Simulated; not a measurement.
Take the following structure.

```
Ag Cl
1.0
     3.72629    0.00000    0.00000
     0.00000   11.11222    0.00000
     0.00000    0.00000    3.94200
Ag Cl
4 4
Direct
  0.00000 0.60422 0.75000
  0.50000 0.89578 0.25000
  0.50000 0.10422 0.75000
  0.00000 0.39578 0.25000
  0.50000 0.63408 0.25000
  0.00000 0.86592 0.75000
  0.00000 0.13408 0.25000
  0.50000 0.36592 0.75000
```

Question: What would you see if this were drawn?

Answer: The material is AgCl. The space group is Cmcm (No. 63); the lattice is base-centred orthorhombic. Atoms per cell: 8 (4 Ag, 4 Cl). Taking every contact within bonding distance, one finds Ag 5 and Cl 5. Some metal-metal contacts may not be counted.

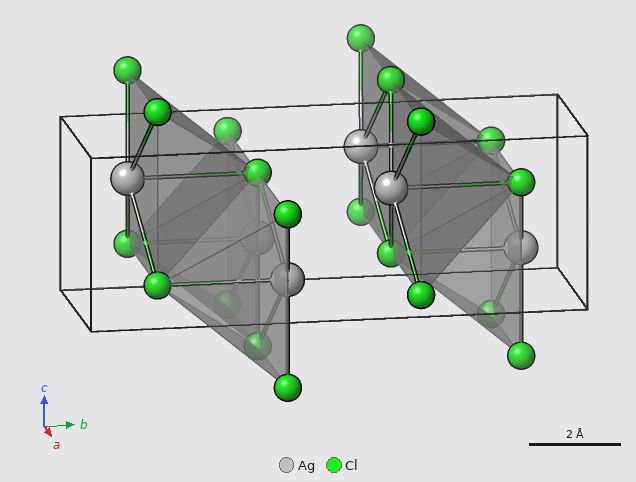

Polyhedral model, viewed slightly off an axis. Atoms at the boundary of the conventional unit cell (the box) are drawn once for each face, edge or corner they touch. Some atoms of the next cells are drawn as well.

The model was built from a structure listed in the Materials Project. Earlier steps of the study may have refined or changed the cell and positions. It was the input of a calculation with the program.

Time and hardware: the run behind this (4 atoms in its input) took 34 s of wall time on 2 threads of Arm Neoverse V2, with a peak memory of 0.87 GiB. Command: `dft run input.yaml --threads 2 --pin off --max-ram 2211MiB --backend cpu --events-out ev --progress --plain --runs-dir out`. The host was shared, and the program was a development build.
